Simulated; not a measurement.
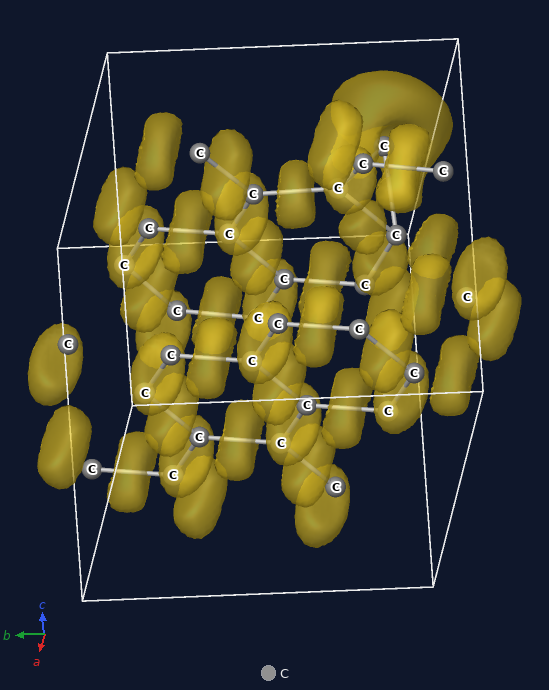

C (cell with a defect). Isosurface of the electron localisation function at 0.75 (yellow), seen at an oblique angle. Only the valence region is drawn (cores and ρ < 0.01 e/Å³ removed). Sticks mark near contacts.

Theory: DFT PBE, scalar-relativistic, plane waves, PAW.

Core electrons are frozen (PAW), and the valence fields are smoothed inside the atomic spheres.

Input

```
crystal:
  lattice:
    - [6.1662906811, -2.1360657508, 0.0]
    - [1.2332581362, -6.4081972523, 0.0]
    - [2.4665162724, -2.8480876677, -8.5756693636]
  atoms:
    - { symbol: C, position: [0.346133409, 0.7747048376, 0.2473140586] }
    - { symbol: C, position: [0.2032762662, 0.4889905519, 0.2473140586] }
    - { symbol: C, position: [0.0604191233, 0.2032762662, 0.2473140586] }
    - { symbol: C, position: [0.9175619805, 0.9175619805, 0.2473140586] }
    - { symbol: C, position: [0.7747048376, 0.6318476947, 0.2473140586] }
    - { symbol: C, position: [0.6318476947, 0.346133409, 0.2473140586] }
    - { symbol: C, position: [0.4889905519, 0.0604191233, 0.2473140586] }
    - { symbol: C, position: [0.6794633324, 0.1080347609, 0.2473242886] }
    - { symbol: C, position: [0.5366061895, 0.8223204752, 0.2473242886] }
    - { symbol: C, position: [0.3937490466, 0.5366061895, 0.2473242886] }
    - { symbol: C, position: [0.2508919038, 0.2508919038, 0.2473242886] }
    - { symbol: C, position: [0.1080347609, 0.9651776181, 0.2473242886] }
    - { symbol: C, position: [0.9651776181, 0.6794633324, 0.2473242886] }
    - { symbol: C, position: [0.8223204752, 0.3937490466, 0.2473242886] }
    - { symbol: C, position: [0.1776795248, 0.6062509534, 0.7526757114] }
    - { symbol: C, position: [0.0348223819, 0.3205366676, 0.7526757114] }
    - { symbol: C, position: [0.8919652391, 0.0348223819, 0.7526757114] }
    - { symbol: C, position: [0.7491080962, 0.7491080962, 0.7526757114] }
    - { symbol: C, position: [0.6062509534, 0.4633938105, 0.7526757114] }
    - { symbol: C, position: [0.4633938105, 0.1776795248, 0.7526757114] }
    - { symbol: C, position: [0.3205366676, 0.8919652391, 0.7526757114] }
    - { symbol: C, position: [0.5110094481, 0.9395808767, 0.7526859414] }
    - { symbol: C, position: [0.3681523053, 0.653866591, 0.7526859414] }
    - { symbol: C, position: [0.2252951624, 0.3681523053, 0.7526859414] }
    - { symbol: C, position: [0.0824380195, 0.0824380195, 0.7526859414] }
    - { symbol: C, position: [0.9395808767, 0.7967237338, 0.7526859414] }
    - { symbol: C, position: [0.7967237338, 0.5110094481, 0.7526859414] }
    - { symbol: C, position: [0.653866591, 0.2252951624, 0.7526859414] }
    - { symbol: C, position: [0.3293467261, 0.331797191, 0.9700890571] }
basis:
  ecutwfc: 420
  xc_grid: 2
kpoints:
  mp_grid: { grid: [4, 4, 4], shift: [0.0, 0.0, 0.0] }
hamiltonian:
  xc: pbe
scf:
  occupations: { method: gaussian, width: 0.1 }
output:
  forces: true
  stress: false
  eigenvalues: true
  write_density: true
  write_potential: true
  elf: true
  volumetric_format: npy
relax:
  adjacent_minimum: "off"
  f_tol: 0.02
  max_steps: 60
```

Command:

```sh
dft run input.yaml --threads 4 --pin off --max-ram 10240MiB --backend cpu --events-out ev --progress --plain --runs-dir out
```

The fields are those of the run's last geometry, not of the input's.

### Where are the electrons localised?

At this value the surface marks out 42 regions between bonded C–C atoms and one region on C in which the atom's valence shell and bonds are merged, counted in one cell of 29 atoms. Any copies at cell faces, edges or corners count once.

Values along some short contacts:
C–C (1.40 Å): the ELF peaks at about 0.95 between the atoms. C–C (1.44 Å): the ELF peaks at about 0.95 between the atoms.

A run of the PBE relaxation behind this (29 atoms in its input) took 12 min of wall time on 4 threads of Arm Neoverse V1, with a peak memory of 1.3 GiB. The host was shared with other jobs. The program was a development build.
